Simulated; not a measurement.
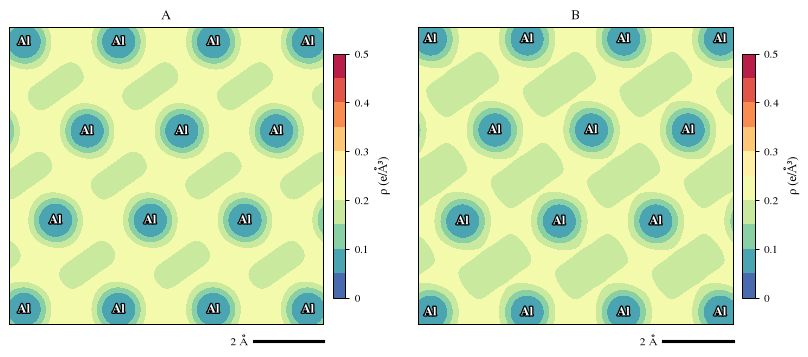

Al. The valence charge density (pseudo) of two cells that differ in size, on the (011̄) plane of each (indices in the axes of the calculation cell), at one length scale and on one colour scale; one has 15.5 and the other 16.4 Å³ an atom.

Level of theory: Kohn-Sham DFT of a periodic cell, HSE06, built-in PAW.

In a PAW calculation such maps are meaningful between the atoms, not at the nuclei.

The larger cell:

```
Al
1.0
    -1.60176    1.60176    1.60176
     1.60176   -1.60176    1.60176
     1.60176    1.60176   -1.60176
Al
1
Direct
  0.00000 0.00000 0.00000
```

The smaller cell: a = 2.719 Å, b = 2.719 Å, c = 2.719 Å, α = 109.47°, β = 109.47°, γ = 109.47°.

### Which is the denser cell? Describe the effect of the change.

Panel A is the smaller cell, by 6 % in volume. From the larger cell to the smaller, the shortest Al–Al contact goes from 2.77 to 2.72 Å, and the density at its midpoint from 0.21 to 0.23 e/Å³; the pressure goes from 1.7 to 6 GPa.

Timing: of two timed runs behind this (HSE06 single point), the shorter took 9.9 s of wall time and the longer 14 s, on one NVIDIA H100 GPU, with 2 threads of AMD EPYC 7R13 (Zen 3). The hosts were shared with other jobs. The program was a development build.
